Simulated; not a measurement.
System: Hf₃N₂, space group R-3m (No. 166).

The given structure:
```cif
data_structure
_symmetry_space_group_name_H-M 'P 1'
_symmetry_Int_Tables_number 1
_cell_length_a 7.9893
_cell_length_b 7.9893
_cell_length_c 7.9893
_cell_angle_alpha 23.170
_cell_angle_beta 23.170
_cell_angle_gamma 23.170
_cell_volume 69.30
loop_
_atom_site_label
_atom_site_type_symbol
_atom_site_fract_x
_atom_site_fract_y
_atom_site_fract_z
_atom_site_occupancy
Hf1 Hf 0.77964 0.77964 0.77964 1
Hf2 Hf 0.22036 0.22036 0.22036 1
Hf3 Hf 0.00000 0.00000 0.00000 1
N1 N 0.61209 0.61209 0.61209 1
N2 N 0.38791 0.38791 0.38791 1
```

Calculation: third-order Birch-Murnaghan fit to density functional energies at scaled volumes of the given relaxed cell, shape and atoms relaxed at each volume (as far as symmetry leaves them free); energies count from the fitted minimum; plane waves with PAW datasets, Γ-centred k mesh. Level: r2SCAN, no spin polarisation.

- wave cutoff: 500 eV
- k mesh: 12×12×12
- occupations: Gaussian
- smearing width: 0.1 eV

What does the calculation give for the energy above the minimum and pressure against volume? The volume takes the values 12.612, 13.028, 13.444, 13.860, 14.275, 14.691 Å³/atom.

A third-order Birch–Murnaghan fit gives V0 = 13.86 Å³/atom, B0 = 223 GPa and B′ = 4.0. The energy above the minimum is 91.5 meV/atom at volume 12.612 Å³/atom and 31.5 meV/atom at 14.691 Å³/atom; the lowest computed point is at volume 13.860 Å³/atom (0.0 meV/atom). The pressure falls from 25.37 GPa at volume 12.612 Å³/atom to −11.54 GPa at 14.691 Å³/atom, and changes sign near 13.86 Å³/atom. The solid is metallic at every point.

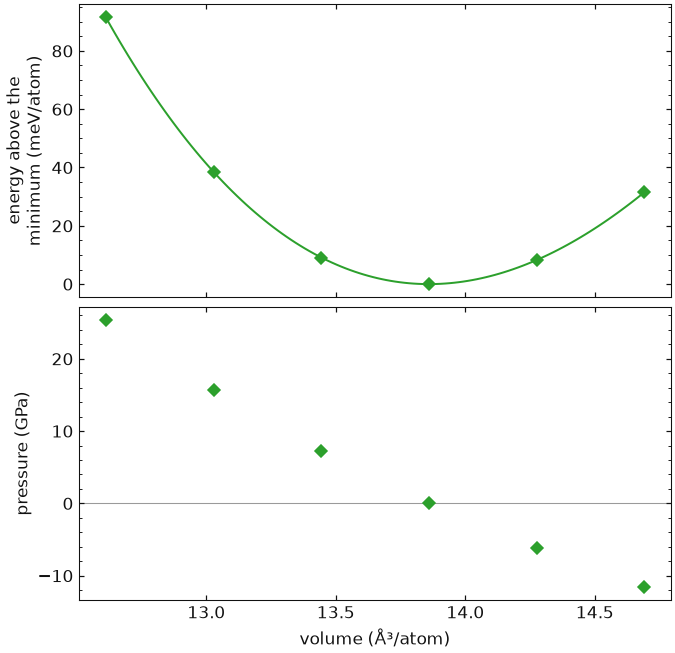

Run times: 5 of the runs behind this (r2SCAN fixed-volume relaxation; inputs of 5 atoms) took 2.5 to 3.7 min of wall time each (median 3.3 min), on one thread of AMD EPYC 9R45 (Zen 5). Launch command: `dft run input.yaml --threads 1 --pin off --max-ram 2560MiB --backend cpu --events-out ev --progress --plain --runs-dir out`. The hosts were shared, and the program was a development build.
